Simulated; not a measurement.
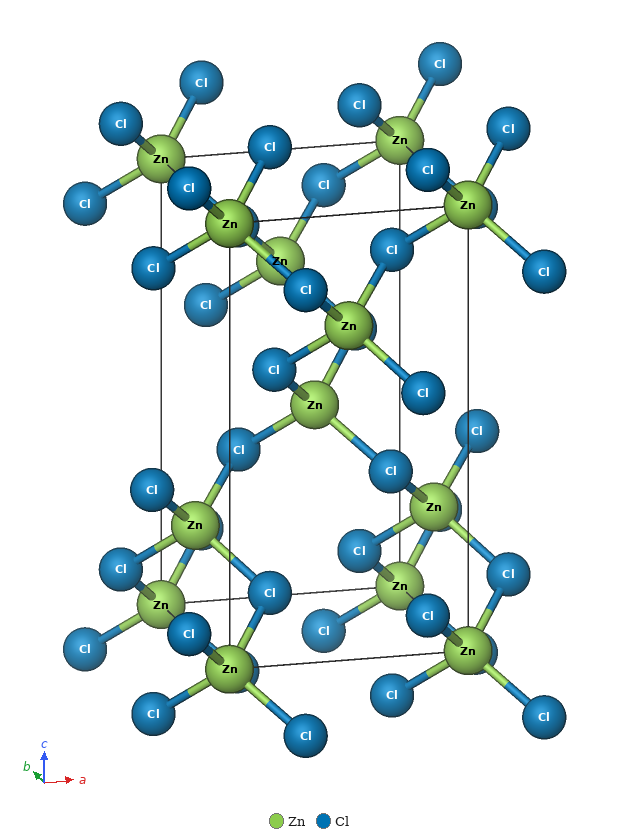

Shown here is a ball-and-stick view of the crystal, taken from a general direction. The parallelepiped is the conventional unit cell. A few atoms beyond the faces are included. Cell: a = 5.437 Å, b = 5.437 Å, c = 10.141 Å, α = 90.00°, β = 90.00°, γ = 90.00°.

- Composition: ZnCl$_{2}$.
- It belongs to space group I-42d (No. 122) and has a body-centred tetragonal lattice.
- The cell has 12 atoms, namely 4 Zn, 8 Cl.
- Zn is coordinated by four Cl in a tetrahedral arrangement at about 2.3 Å. The neighbours of Cl are two Zn in a bent arrangement at about 2.3 Å.
- The bonds build a three-dimensional framework.

The structure comes from a structure based on an entry of the Crystallography Open Database. It was relaxed at fixed volume with DFT r2SCAN, scalar-relativistic, plane waves, PAW.

Timing: the r2SCAN fixed-volume relaxation behind this (6 atoms in its input) needed 2.2 min on one thread (processor not recorded). The program was a development build.
